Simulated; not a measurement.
Program: an electronic-structure code.

```
crystal:
  lattice:
    - [5.33466798, 0.0, 0.0]
    - [-2.66733399, 4.6199579914, 0.0]
    - [0.0, 0.0, 5.0121240201]
  atoms:
    - { symbol: Nb, position: [0.0, 0.3341668, 0.75229846] }
    - { symbol: Nb, position: [0.3341668, 0.0, 0.75229846] }
    - { symbol: Nb, position: [0.6658332, 0.6658332, 0.75229846] }
    - { symbol: Nb, position: [0.0, 0.6658332, 0.24770154] }
    - { symbol: Nb, position: [0.6658332, 0.0, 0.24770154] }
    - { symbol: Nb, position: [0.3341668, 0.3341668, 0.24770154] }
    - { symbol: "N", position: [0.6666666667, 0.3333333333, 0.5] }
    - { symbol: "N", position: [0.3333333333, 0.6666666667, 0.5] }
    - { symbol: "N", position: [0.0, 0.0, 0.0] }
basis:
  ecutwfc: 420
kpoints:
  mp_grid: { grid: [1, 1, 1] }
hamiltonian:
  xc: pbe
scf:
  occupations: { method: gaussian, width: 0.1 }
output:
  forces: true
  stress: true
  eigenvalues: true
```

Run as:
```bash
dft run input.yaml --threads 2 --pin off --max-ram 5120MiB --backend cpu --events-out ev --progress --plain --runs-dir out
```

Will this run converge, and how?

Answer. It converged, after 8 iterations. The residual falls at every step.

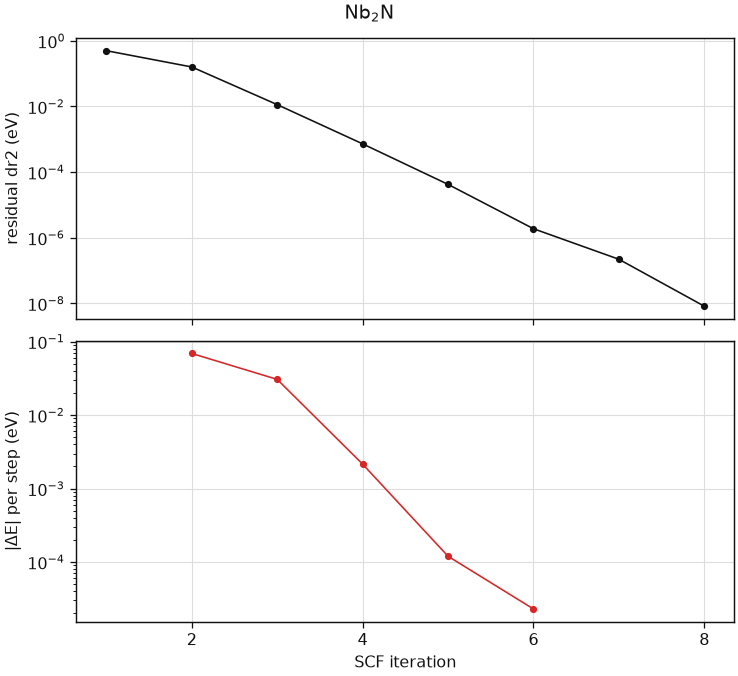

SCF iterations of a calculation: density residual dr2, step-to-step change of the Harris–Foulkes energy. Energy differences below 3 × 10⁻⁶ eV aren't drawn. The starting density is a sum of atomic densities corrected by a trained network.

Cost: the PBE single point behind this (9 atoms in its input) took 1.9 s on 2 threads of AMD EPYC (Zen 3), with a peak memory of 0.33 GiB. The host was shared, and the program was a development build.
